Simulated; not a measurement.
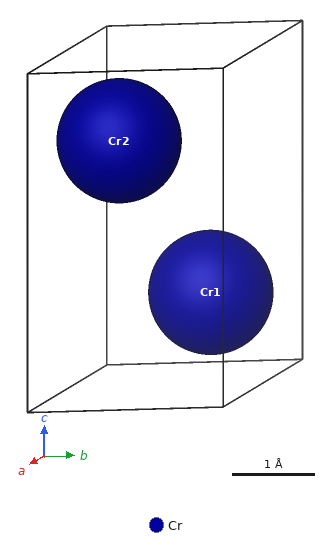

Fig. 1: The structure as given in the input (spheres-only view of the cell of the calculation, seen slightly off an axis; atoms are numbered from 1 in the order of the input). An atom can appear more than once, as a periodic image.

**Geometry relaxation, with input and output: Cr**

The run: geometry relaxation of Cr (P6₃/mmc, 2 atoms in the cell). Method and program: DFT PBEsol, scalar-relativistic, plane waves, PAW, no spin polarisation.

The structure derives from an entry of the Crystallography Open Database. It belongs to a series of runs on one base structure; here: volume × 0.94, shape and atoms relaxed. Figures and captions count atoms from 1; the log counts them from 0 in places.

**The input**
```yaml
crystal:
  lattice:
    - [2.4074407567, 0.0, 0.0]
    - [-1.2037203784, 2.0849048534, 0.0]
    - [0.0, 0.0, 4.3009992696]
  atoms:
    - { symbol: Cr, position: [0.3333333333, 0.6666666667, 0.25] }
    - { symbol: Cr, position: [0.6666666667, 0.3333333333, 0.75] }
basis:
  ecutwfc: 420
kpoints:
  mp_grid: { grid: [18, 18, 10] }
hamiltonian:
  xc: pbesol
scf:
  occupations: { method: gaussian, width: 0.1 }
output:
  forces: true
  stress: true
  eigenvalues: true
relax:
  adjacent_minimum: "off"
  f_tol: 0.01
  max_steps: 30
  cell: { stress_tol: 0.1, fix: [volume] }
```

Command:
```bash
dft run input.yaml --threads 1 --pin off --max-ram 2560MiB --backend cpu --events-out ev --progress --plain --runs-dir out
```

**What the program printed**
```
Engine: dft, x86_64-unknown-linux-gnu
Pseudopotentials: kind: paw
Pseudopotential: Cr, paw, valence charge 14, recommended cutoff 420 eV (normal), Cr.paw
Functional definition: PBEsol
  exchange = pbesol_x
  correlation = pbesol_c
Crystal: 2 atoms, lattice volume = 21.588 Å³
Basis set: ecut = 420 eV, 393 PW (Γ), exchange–correlation on 36×36×60 points (8 copies of the dense FFT grid, shifted against one another)
Bands: 18, of which v1, the nominal top of the filled ones, is band 14 counted from 1 (13 counted from 0)
Symmetry: 24 space group operations
Space group: P63/mmc (ITA 194), of the structure as read, at distance tolerance 2.8e-5 Å
k-points: 222 of 3240
Non-local potential: Cr, projectors of the file, l = 0: 3, l = 1: 2, l = 2: 3, l = 3: 1
PAW form: soft (Blöchl's): semilocal exchange-correlation on the pseudo side does not see the compensation charge
PAW frozen core: Cr, regenerated for the run's functional, and the local potential with it (the file was generated under x = pbe(κ = 0.804, μ = 0.2195149727645171), c = pbe(β = 0.06672455060314922))
PAW one-centre angular grid: Cr, 590 points (default); XC on 64 Gauss nodes
Initial density: superposition of atomic densities (neutral atoms: chi_scale 0, normalization atom), corrected by the library's trained network
Initial wavefunctions: pseudopotential atomic-orbital guess
Functional: x = pbesol(κ = 0.804, μ = 0.12345679012345678), c = pbesol(β = 0.046)
SCF iter   1: F=—  HF=-6697.480238 eV  |F-HF|=—  |Δ(HF+E_count)|=         —  Δρ=7.64e-3  dr2=5.22e-3  ethr=1.77e-3  ⟨swp⟩=3.7  Hψ=14281  notcnv=0
preconditioner: auto → none  [metal: Δε(μ)=0.005 eV  Ē_g=3.894 eV  σ=0.100 eV  W_gap=0.03  n_scr=2 (ndim 8)  ℏωp=27.7 eV  f_vac=0.000  D(μ)=2.47/eV (n_scr^D=36)  sad-step TF]
SCF iter   2: F=—  HF=-6697.479102 eV  |F-HF|=—  |Δ(HF+E_count)|=   1.14e-3  Δρ=3.21e-3  dr2=9.30e-4  ethr=1.86e-5  ⟨swp⟩=2.8  Hψ=9067  notcnv=0  defer=19
SCF iter   3: F=—  HF=-6697.479109 eV  |F-HF|=—  |Δ(HF+E_count)|=   7.37e-6  Δρ=1.14e-3  dr2=1.03e-4  ethr=3.32e-6  ⟨swp⟩=1.0  Hψ=3981  notcnv=0  defer=19
SCF iter   4: F=—  HF=-6697.479106 eV  |F-HF|=—  |Δ(HF+E_count)|=   2.97e-6  Δρ=1.14e-4  dr2=9.10e-7  ethr=3.70e-7  ⟨swp⟩=2.7  Hψ=6823  notcnv=0  defer=19
SCF iter   5: F=—  HF=-6697.479080 eV  |F-HF|=—  |Δ(HF+E_count)|=   2.57e-5  Δρ=3.10e-5  dr2=1.01e-7  ethr=3.25e-9  ⟨swp⟩=2.1  Hψ=5852  notcnv=0  defer=19
SCF iter   6: F=-6697.479081 eV  HF=-6697.479081 eV  |F-HF|=1.78e-9  |Δ(HF+E_count)|=   3.68e-8  Δρ=4.99e-6  dr2=2.93e-9  ethr=3.57e-10  ⟨swp⟩=4.6  Hψ=14891  notcnv=0
SCF 1 converged in 6 iterations: F = -6697.479081 eV  dr2 = 2.93e-9
  greatest PAW one-centre occupation: 1.000 electrons in one spin orbital (limit 2), on the Cr atom at site 1 (counted from 0), in its partial waves of l = 0
relax step   1: F+E_penalty+E_count = -6697.47908053 eV  Δ(F+E_penalty+E_count) = +0.000e0 eV  max|allowed force component| = 4.626e-18 eV/Å  Δτ_max = 0.0000 Å  P = +18.134 GPa  Ω = 21.588 Å³  fix = [volume]  reactions: volume +18.134 GPa  (6 SCF iters, dr2 threshold 1.00e-7 eV, accepted)
Initial density: handed on by an earlier stage of this run
Initial wavefunctions: those handed on with the density
iter 1 solved again at ethr=2.31e-8 eV; its pass at ethr=3.10e-3 eV (dr2=6.46e-6 eV) is discarded
SCF iter   1: F=—  HF=-6697.479193 eV  |F-HF|=—  |Δ(HF+E_count)|=         —  Δρ=2.61e-4  dr2=7.93e-6  ethr=2.31e-8  ⟨swp⟩=2.5  Hψ=19716  notcnv=0
preconditioner: auto → none  [metal: Δε(μ)=0.013 eV  Ē_g=3.876 eV  σ=0.100 eV  W_gap=0.07  n_scr=2 (ndim 8)  ℏωp=27.7 eV  f_vac=0.000  D(μ)=2.50/eV (n_scr^D=36)]
SCF iter   2: F=—  HF=-6697.479165 eV  |F-HF|=—  |Δ(HF+E_count)|=   2.76e-5  Δρ=9.29e-5  dr2=6.18e-7  ethr=2.31e-8  ⟨swp⟩=2.3  Hψ=5332  notcnv=0
iter 3 did not close the SCF: its close was put off for the readings that it lacked (scf_convergence_deferred on its scf_iter line)
SCF iter   3: F=-6697.479165 eV  HF=-6697.479165 eV  |F-HF|=1.36e-8  |Δ(HF+E_count)|=   8.22e-8  Δρ=2.37e-5  dr2=4.11e-8  ethr=2.21e-9  ⟨swp⟩=2.3  Hψ=5096  notcnv=0
iter 4 did not close the SCF: its close was put off for the readings that it lacked (scf_convergence_deferred on its scf_iter line)
SCF iter   4: F=-6697.479165 eV  HF=-6697.479165 eV  |F-HF|=9.49e-9  |Δ(HF+E_count)|=  6.96e-10  Δρ=8.49e-6  dr2=9.60e-9  ethr=1.47e-10  ⟨swp⟩=2.2  Hψ=6819  notcnv=0
iter 5 did not close the SCF: its close was put off for the readings that it lacked (scf_convergence_deferred on its scf_iter line)
SCF iter   5: F=-6697.479165 eV  HF=-6697.479165 eV  |F-HF|=3.55e-11  |Δ(HF+E_count)|=   2.91e-9  Δρ=6.79e-7  dr2=2.97e-11  ethr=3.43e-11  ⟨swp⟩=3.0  Hψ=7430  notcnv=0
SCF iter   6: F=-6697.479165 eV  HF=-6697.479165 eV  |F-HF|=1.82e-12  |Δ(HF+E_count)|=  4.46e-11  Δρ=2.01e-7  dr2=4.56e-12  ethr=1.00e-12  ⟨swp⟩=1.0  Hψ=8880  notcnv=0
SCF 2 converged in 6 iterations: F = -6697.479165 eV  dr2 = 4.56e-12
relax step   2: F+E_penalty+E_count = -6697.47916519 eV  Δ(F+E_penalty+E_count) = -8.465e-5 eV  max|allowed force component| = 2.544e-17 eV/Å  Δτ_max = 0.0000 Å  P = +18.107 GPa  Ω = 21.588 Å³  energy of the carried Pulay correction = +1.211e-6 eV  fix = [volume]  reactions: volume +18.107 GPa  (6 SCF iters, dr2 threshold 2.00e-7 eV, accepted)
iter 1 solved again at ethr=1.85e-8 eV; its pass at ethr=3.10e-3 eV (dr2=5.18e-6 eV) is discarded
SCF iter   1: F=—  HF=-6697.479217 eV  |F-HF|=—  |Δ(HF+E_count)|=         —  Δρ=2.33e-4  dr2=6.34e-6  ethr=1.85e-8  ⟨swp⟩=2.5  Hψ=19674  notcnv=0
preconditioner: auto → none  [metal: Δε(μ)=0.004 eV  Ē_g=3.876 eV  σ=0.100 eV  W_gap=0.02  n_scr=2 (ndim 8)  ℏωp=27.7 eV  f_vac=0.000  D(μ)=2.52/eV (n_scr^D=36)]
SCF iter   2: F=—  HF=-6697.479190 eV  |F-HF|=—  |Δ(HF+E_count)|=   2.68e-5  Δρ=8.26e-5  dr2=4.88e-7  ethr=1.85e-8  ⟨swp⟩=2.3  Hψ=5312  notcnv=0
iter 3 did not close the SCF: its close was put off for the readings that it lacked (scf_convergence_deferred on its scf_iter line)
SCF iter   3: F=-6697.479190 eV  HF=-6697.479190 eV  |F-HF|=1.06e-8  |Δ(HF+E_count)|=   6.67e-8  Δρ=2.12e-5  dr2=3.26e-8  ethr=1.74e-9  ⟨swp⟩=2.3  Hψ=5090  notcnv=0
iter 4 did not close the SCF: its close was put off for the readings that it lacked (scf_convergence_deferred on its scf_iter line)
SCF iter   4: F=-6697.479190 eV  HF=-6697.479190 eV  |F-HF|=7.71e-9  |Δ(HF+E_count)|=  6.30e-10  Δρ=7.57e-6  dr2=7.70e-9  ethr=1.17e-10  ⟨swp⟩=2.3  Hψ=6827  notcnv=0
iter 5 did not close the SCF: its close was put off for the readings that it lacked (scf_convergence_deferred on its scf_iter line)
SCF iter   5: F=-6697.479190 eV  HF=-6697.479190 eV  |F-HF|=2.46e-11  |Δ(HF+E_count)|=   2.37e-9  Δρ=5.97e-7  dr2=2.28e-11  ethr=2.75e-11  ⟨swp⟩=3.0  Hψ=7447  notcnv=0
SCF iter   6: F=-6697.479190 eV  HF=-6697.479190 eV  |F-HF|=1.82e-12  |Δ(HF+E_count)|=  3.55e-11  Δρ=1.79e-7  dr2=3.68e-12  ethr=1.00e-12  ⟨swp⟩=1.0  Hψ=8880  notcnv=0
SCF 3 converged in 6 iterations: F = -6697.479190 eV  dr2 = 3.68e-12
relax step   3: F+E_penalty+E_count = -6697.47918995 eV  Δ(F+E_penalty+E_count) = -2.476e-5 eV  max|allowed force component| = 9.252e-18 eV/Å  Δτ_max = 0.0000 Å  P = +18.085 GPa  Ω = 21.588 Å³  energy of the carried Pulay correction = +2.279e-6 eV  fix = [volume]  reactions: volume +18.085 GPa  (6 SCF iters, dr2 threshold 2.00e-7 eV, accepted)
Initial wavefunctions: pseudopotential atomic-orbital guess (no wavefunctions were taken with the density)
iter 1 solved again at ethr=3.12e-10 eV; its pass at ethr=3.10e-3 eV (dr2=8.74e-8 eV) is discarded
SCF iter   1: F=—  HF=-6697.479210 eV  |F-HF|=—  |Δ(HF+E_count)|=         —  Δρ=1.97e-6  dr2=1.06e-10  ethr=3.12e-10  ⟨swp⟩=3.1  Hψ=26569  notcnv=0
iter 2 did not close the SCF: its close was put off for the readings that it lacked (scf_convergence_deferred on its scf_iter line)
SCF iter   2: F=-6697.479186 eV  HF=-6697.479186 eV  |F-HF|=4.73e-11  |Δ(HF+E_count)|=   2.47e-5  Δρ=1.23e-6  dr2=5.52e-11  ethr=1.00e-12  ⟨swp⟩=2.0  Hψ=7151  notcnv=0
iter 3 did not close the SCF: its close was put off for the readings that it lacked (scf_convergence_deferred on its scf_iter line)
SCF iter   3: F=-6697.479186 eV  HF=-6697.479186 eV  |F-HF|=1.09e-11  |Δ(HF+E_count)|=  5.82e-11  Δρ=3.83e-7  dr2=1.62e-11  ethr=1.00e-12  ⟨swp⟩=1.0  Hψ=3998  notcnv=0
iter 4 did not close the SCF: its close was put off for the readings that it lacked (scf_convergence_deferred on its scf_iter line)
SCF iter   4: F=-6697.479186 eV  HF=-6697.479186 eV  |F-HF|=3.64e-12  |Δ(HF+E_count)|=  3.64e-12  Δρ=1.26e-7  dr2=1.13e-12  ethr=1.00e-12  ⟨swp⟩=1.0  Hψ=3996  notcnv=0
iter 5 did not close the SCF: its close was put off for the readings that it lacked (scf_convergence_deferred on its scf_iter line)
SCF iter   5: F=-6697.479186 eV  HF=-6697.479186 eV  |F-HF|=0.00e0  |Δ(HF+E_count)|=  3.64e-12  Δρ=5.86e-8  dr2=2.39e-13  ethr=1.00e-12  ⟨swp⟩=1.0  Hψ=3996  notcnv=0
SCF iter   6: F=-6697.479186 eV  HF=-6697.479186 eV  |F-HF|=9.09e-13  |Δ(HF+E_count)|=    0.00e0  Δρ=2.86e-8  dr2=5.15e-14  ethr=1.00e-12  ⟨swp⟩=1.0  Hψ=8890  notcnv=0
SCF 4 converged in 6 iterations: F = -6697.479186 eV  dr2 = 5.15e-14
relax step   4: F+E_penalty+E_count = -6697.47918553 eV  Δ(F+E_penalty+E_count) = +4.421e-6 eV  max|allowed force component| = 2.313e-18 eV/Å  Δτ_max = 0.0000 Å  P = +18.084 GPa  Ω = 21.588 Å³  fix = [volume]  reactions: volume +18.084 GPa  stress off target by 5.15e-3 GPa on what of the cell is left free  SCF on the basis re-selected at this cell (its energy is not comparable with the rows above)  (6 SCF iters)
```

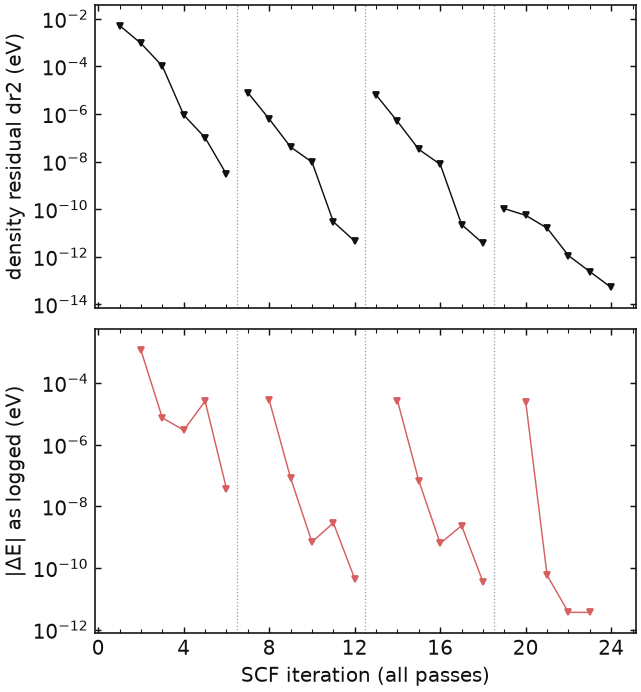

Fig. 2: Convergence of the self-consistent field: density residual dr2 and size of the energy change against the SCF iteration. The dotted lines part the SCF passes of the relaxation: geometry steps, rejected trials and re-solves on a re-selected basis. The passes take 6, 6, 6 and 6 iterations.

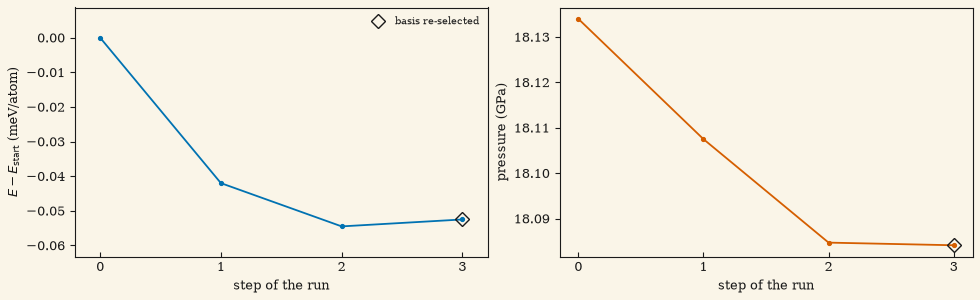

Fig. 3: Progress of the relaxation, step by step (the first geometry is step 0 here and step 1 in the log). After 2 geometry steps the energy has fallen by 0.1 meV per atom. All forces vanish by symmetry, so only the cell relaxes. The pressure goes from 18.13 to 18.08 GPa. The atoms keep their places relative to the cell (all moves are under 0.005 Å). The space group stays P6_3/mmc (No. 194). A last SCF at the same geometry on a re-selected plane-wave basis shifts the energy by +0.0 meV per atom. (Atoms are counted from 1 in the order of the input.)

```
basis re-selected at this cell: Δ(F+E_penalty+E_count) = +4.421e-6 eV, ΔP = -0.001 GPa vs the last step (what re-selecting the basis moved, of the pressure what is left beyond the Pulay correction that the steps carried, after the strain that the cell walked since its last selection, with what the two solves' SCF thresholds leave and, on support functions, any second-order correction that the steps lacked; it is no measure of the basis error at this ecutwfc). This SCF's stress stands 5.15e-3 GPa from its target on what of the cell is left free (relax.cell.stress_tol is 1.00e-1 GPa) and its largest allowed force component is 2.31e-18 eV/Å (relax.f_tol is 1.00e-2 eV/Å): within both
SCF converged after 6 iterations
Free energy (F): -6697.479186 eV
Harris-Foulkes:  -6697.479186 eV  (|F-HF|=9.09e-13)
Internal energy: -6697.466595 eV  (E = F + TS)
E sigma→0 (E₀):  -6697.472890 eV
Entropy (-TS):   -0.012591 eV (-6.295 meV/atom)
Fermi energy:    20.682679 eV
--- Per-component energies (eV) ---
  E_band       = -244.115968
  E_kinetic    = 692.970658
  E_local      = -2246.834884  (includes V_loc(G=0)·N_el)
  E_nonlocal   = 163.080108
  E_hartree    = 993.399486
  E_xc         = -279.934857
  E_vxc        = -358.799601  (∫ρ·V_xc dr)
  E_paw        = -2336.307344  (= ΣΔE_a)
  E_vpaw       = -481.331944  (= ΣTr[D̂ρ^β])
  E_aug_tail   = 0.000728  (compensation charges beyond the density's cutoff)
  E_ewald      = -3684.160488
  E_core_change = 0.319999  (= ΣΔE_core)
  E_smearing   = -0.012591  (= −TS)
  E_closure    = 0.000000  (closes the sum)
  Σ components = -6697.479186   (vs F -6697.479186, Δ=0.00e0)
--- Forces (eV/Å), atoms counted from 1 ---
  atom   1  Cr    -0.00000000    -0.00000000     0.00000000
  atom   2  Cr     0.00000000     0.00000000     0.00000000
  max |Σ_I F_I| component: 2.31e-18 eV/Å
--- Stress (GPa, compression-positive) ---
       18.086700       0.000000       0.000000
        0.000000      18.086700       0.000000
        0.000000       0.000000      18.078979
  P = ⅓ Tr σ = 18.0841 GPa (180.841 kbar)
--- Band table (eV; the first three rows and the last of 222) ---
  k-point 0: bands = ["-50.6427", "-50.4581", "-22.5129", "-21.5626", "-21.3971", "-21.3971", "-21.3079", "-21.3079", "12.7468", "16.2367", "19.3190", "20.2419", "20.2419", "20.5803", "20.6367", "20.6367", "21.8657", "21.8657"]
  k-point 1: bands = ["-50.6383", "-50.4627", "-22.4904", "-21.5867", "-21.3949", "-21.3949", "-21.3101", "-21.3101", "12.8454", "16.2140", "19.2855", "20.2308", "20.2308", "20.3670", "20.6112", "20.6112", "21.9213", "21.9213"]
  k-point 2: bands = ["-50.6253", "-50.4759", "-22.4251", "-21.6565", "-21.3886", "-21.3886", "-21.3164", "-21.3164", "13.1347", "16.1202", "19.1927", "19.8589", "20.2088", "20.2088", "20.5421", "20.5421", "22.0718", "22.0718"]
  k-point 221: bands = ["-50.2837", "-50.2837", "-22.2768", "-22.2768", "-22.1423", "-22.1423", "-21.6980", "-21.6980", "18.0680", "18.0680", "18.1416", "18.1416", "19.4492", "19.4492", "21.0606", "21.0606", "23.2566", "23.2566"]
--- Relaxed structure (3 steps of the walk, 3 accepted, 1 SCFs on fresh bases) ---
  F+E_penalty+E_count = -6697.47918553 eV   max|allowed force component| = 2.313e-18 eV/Å   (the final SCF, on the basis selected at the relaxed cell)
  cell:  # Å, volume = 21.5879 Å³
    - [2.409409606673991, 2.8891150310534696e-11, 0.0]
    - [-1.204704803362016, 2.086609927487503, 0.0]
    - [0.0, 0.0, 4.293973015140612]
  atoms:
    - { symbol: Cr, position: [0.33333333333333326, 0.6666666666666664, 0.24999999999999994] }
    - { symbol: Cr, position: [0.6666666666666666, 0.3333333333333333, 0.7499999999999998] }
```

**Trajectory as extended XYZ (Å, eV, eV/Å), 4 frames, from step=1 to step=4**
```
2
Lattice="2.4074 0.0000 0.0000 -1.2037 2.0849 0.0000 0.0000 0.0000 4.3010" Properties=species:S:1:pos:R:3:forces:R:3 step=1 energy=-6697.47908 pressure_GPa=18.13
Cr    0.0000    1.3899    1.0753    0.0000   0.0000   0.0000
Cr    1.2037    0.6950    3.2257    0.0000   0.0000   0.0000
2
Lattice="2.4085 0.0000 0.0000 -1.2042 2.0858 0.0000 0.0000 0.0000 4.2973" Properties=species:S:1:pos:R:3:forces:R:3 step=2 energy=-6697.47916 pressure_GPa=18.11
Cr    0.0000    1.3905    1.0743    0.0000   0.0000   0.0000
Cr    1.2042    0.6953    3.2230    0.0000   0.0000   0.0000
2
Lattice="2.4094 0.0000 0.0000 -1.2047 2.0866 0.0000 0.0000 0.0000 4.2940" Properties=species:S:1:pos:R:3:forces:R:3 step=3 energy=-6697.47919 pressure_GPa=18.08
Cr    0.0000    1.3911    1.0735    0.0000   0.0000   0.0000
Cr    1.2047    0.6955    3.2205    0.0000   0.0000   0.0000
2
Lattice="2.4094 0.0000 0.0000 -1.2047 2.0866 0.0000 0.0000 0.0000 4.2940" Properties=species:S:1:pos:R:3:forces:R:3 step=4 energy=-6697.47919 pressure_GPa=18.08
Cr    0.0000    1.3911    1.0735    0.0000   0.0000   0.0000
Cr    1.2047    0.6955    3.2205    0.0000   0.0000   0.0000
```

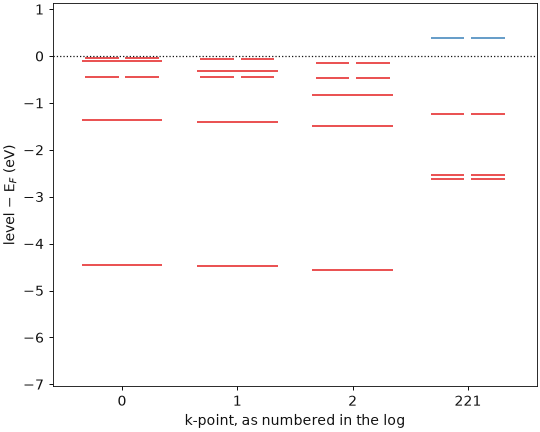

Fig. 4: Kohn–Sham levels near the Fermi level (dotted) at the few k-points that the log prints; levels within 0.02 eV of each other stand side by side. The system is metallic on the full mesh.

**Results in brief**

```csv
quantity,value
outcome,converged
space group (tolerance 0.01 Å),P6₃/mmc (194)
electrons treated,28
free energy,−6697.4792 eV
Fermi energy,20.683 eV
gap on the k-point mesh,none (metallic)
pressure,18.08 GPa
final volume,21.59 Å³
largest force (length of the vector) at the end,under 0.001 eV/Å
final cell,"a = 2.409 Å, b = 2.409 Å, c = 4.294 Å, α = 90.00°, β = 90.00°, γ = 120.00°"
hardware,"1 thread of Intel Xeon @ 2.50GHz (Skylake/Cascade Lake), 16 GiB of memory available, shared host"
wall time,20 s
peak memory,0.42 GiB
```

The run has no spin polarisation, so a magnetic state may lie lower. The cell is under a pressure of 18.1 GPa at this level, so it is not at its volume of zero pressure.
